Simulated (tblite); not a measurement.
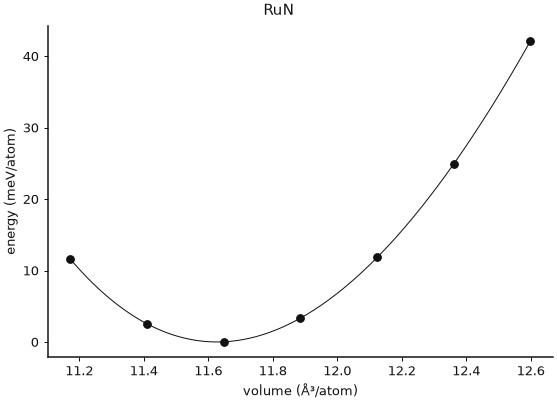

Caption: Energy against volume for RuN, space group F-43m (No. 216).

A third-order Birch–Murnaghan fit gives V0 = 11.63 Å³/atom, B0 = 194 GPa and B′ = 4.7. The energy is 11.56 meV/atom at volume 11.17 Å³/atom and 42.14 meV/atom at 12.60 Å³/atom; the lowest computed point is at volume 11.65 Å³/atom (0.02 meV/atom).

Calculation (tblite 0.8.0): tight-binding or semiempirical theory, no spin polarisation; energies at scaled volumes of the given cell, shape and fractions fixed, counted from the fit's minimum, third-order Birch-Murnaghan fit. Level: GFN1-xTB.

```csv
setting,value
k mesh,1×1×1
occupations,Fermi–Dirac
smearing width,0.05 eV
potentials,the method's own minimal valence basis
program settings,"supercell 4,4,4"
```

The given structure:
```yaml
crystal:
  lattice:
    - [0.00000, 2.28214, 2.28214]
    - [2.28214, 0.00000, 2.28214]
    - [2.28214, 2.28214, 0.00000]
  atoms:
    - { symbol: Ru, position: [0.00000, 0.00000, 0.00000] }
    - { symbol: N, position: [0.25000, 0.25000, 0.25000] }
```

Note: gamma point supercell.

Time and hardware: 8 timed runs behind this needed 7.5 to 54 s of wall time each (median 7.7 s), on one thread of Arm Neoverse V2. The hosts were shared, so the times are rough.
